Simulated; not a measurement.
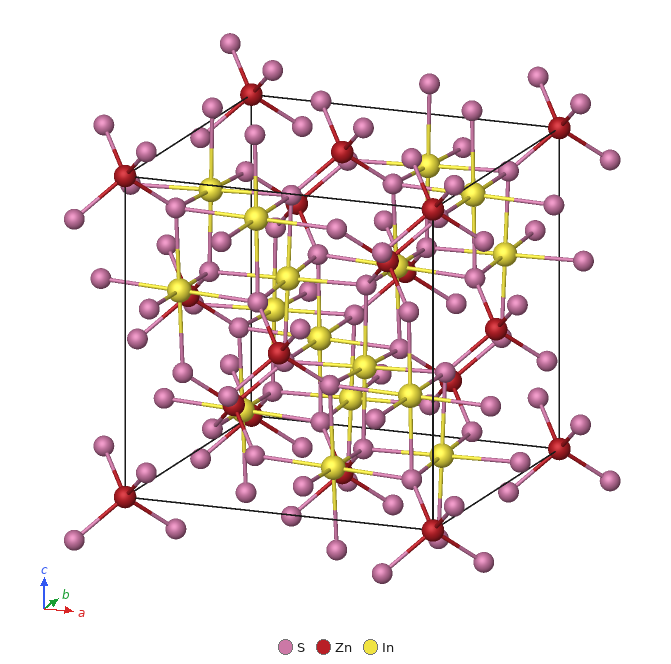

Shown here is a ball-and-stick view of the crystal, taken slightly off an axis. Lines trace the edges of the conventional unit cell. Some atoms of the next cells are drawn as well. Cell: a = 10.48 Å, b = 10.48 Å, c = 10.48 Å, α = 90.00°, β = 90.00°, γ = 90.00°.

The model is a structure as deposited in the Crystallography Open Database, scaled to 97.0 % of the listed volume; its atoms and cell weren't optimised. A calculation with the program used it as input.

### Summary of the structure:

The structure is one of ZnIn$_{2}$S$_{4}$. It is face-centred cubic, space group Fd-3m (No. 227). It belongs to the family called spinel. In the cell are 8 Zn, 16 In, 32 S, which makes 8 formula units. Each S atom is coordinated by three In and one Zn (about 2.7 Å to In, 2.1 Å to Zn). Each Zn is bonded to four S in a tetrahedral arrangement at about 2.1 Å. Each In atom has six S in an octahedral arrangement at about 2.7 Å around it. The bonds build a three-dimensional framework.

The numbers come from DFT, PAW plane waves, r2SCAN, using 500 eV cutoff, k-points about 0.26 Å⁻¹ apart, cold smearing of 0.022 eV, no spin polarisation.

### Does it come out as a metal, or with a gap?

A semiconductor at this level, with a gap of 1.13 eV on the k-mesh.

### List the Bader charges.

Zn +0.98 e; In +1.41 e; S -0.95 e.

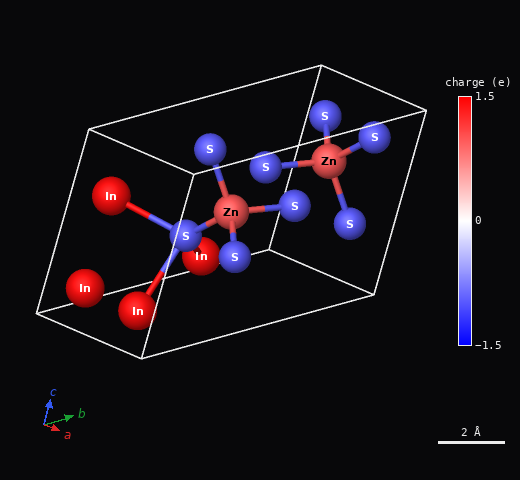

The atoms coloured by those charges. The run's cell of 14 atoms is drawn, so axes and origin can differ from the first picture.

### Does the calculation find this structure at rest?

No. The largest force is 4.00 eV/Å, on S. The pressure is 3.9 GPa, so the cell would expand.

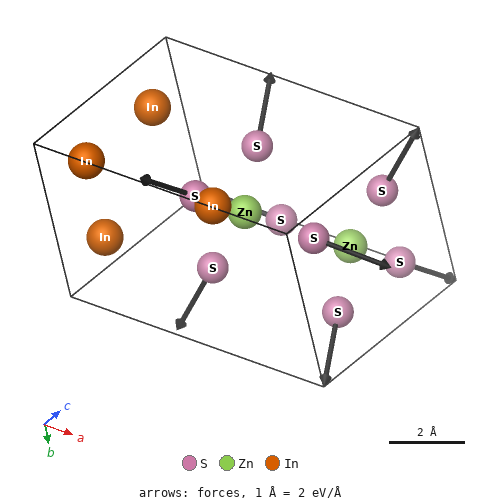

The forces as arrows. The run's cell of 14 atoms is drawn, so axes and origin can differ from the first picture.

Run time: the run behind this (14 atoms in its input) took 2.8 min (wall time) on one thread (processor not recorded). The program was a development build.
